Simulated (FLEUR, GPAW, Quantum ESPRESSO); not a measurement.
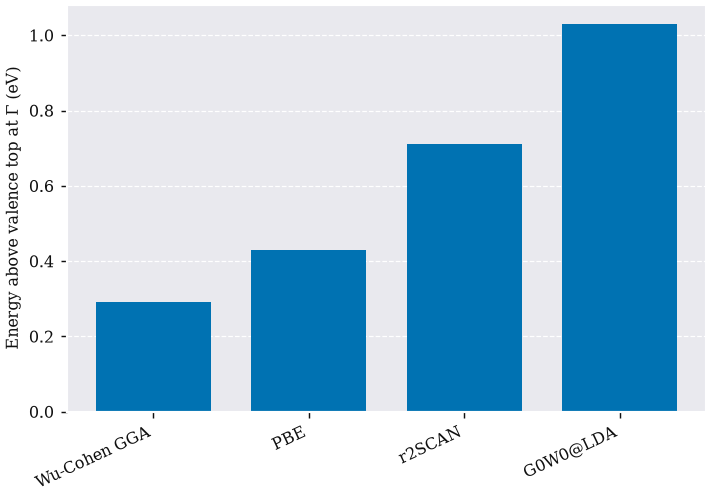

Lowest conduction level at Γ, counted from the valence-band top at Γ, by several methods on one cell of zincblende CdSe, space group F-43m, 2 atoms in the primitive cell; cubic a = 6.261 Å. All runs are without spin-orbit coupling and carry no moments.

Question: How do the methods rank at Γ?

Answer: From low to high: Wu-Cohen GGA 0.29, PBE 0.43, r2SCAN 0.71, G0W0@LDA 1.03 eV.

| method | program | Γ (eV) |
| --- | --- | --- |
| Wu-Cohen GGA | FLEUR | 0.29 |
| PBE | FLEUR | 0.43 |
| r2SCAN | Quantum ESPRESSO | 0.71 |
| G0W0@LDA | GPAW | 1.03 |

Settings. Wu-Cohen GGA: all-electron, 8×8×8 k mesh, Fermi-Dirac smearing of 0.05 eV (FLEUR). PBE: all-electron, 8×8×8 k mesh, Fermi-Dirac smearing of 0.05 eV (FLEUR). r2SCAN: SG15 PBE 1.2, 6×6×6 k mesh, 952 eV cutoff, Fermi-Dirac smearing of 0.05 eV (Quantum ESPRESSO). G0W0@LDA: LDA, the program's PAW data sets (release 1.2.1) made for this functional, 4×4×4 k mesh, 450 eV cutoff, Fermi-Dirac smearing of 0.001 eV (GPAW), G0W0 with response cutoff 96.2 eV, frequency model plasmon pole and response bands 131, extrapolated in the response cutoff.

These are four of the 15 methods that were run on this cell. Runs that lie over 0.07 eV from the median of the programs for their method weren't drawn. The runs come from different programs and meshes, which adds differences of its own. Spin-orbit coupling is left out, which matters for Se. The usual form of CdSe is wurtzite, though both occur. LDA, GGA and most meta-GGA functionals understate gaps. r2SCAN: the potentials were made for another functional. G0W0@LDA: the k mesh is coarse, so the values aren't converged. G0W0@LDA: the quasiparticle gap is taken among the few k points that were corrected. G0W0@LDA: the long-wavelength limit can be off by several per cent where d states take part.

Time and hardware: inputs of 2 atoms, on AMD EPYC 7B13 (Zen 3) or Arm Neoverse V1; r2SCAN single point in Quantum ESPRESSO, 5 min on 2 MPI ranks. The hosts were shared with other jobs, which can slow a run. The version of Quantum ESPRESSO was 7.5.
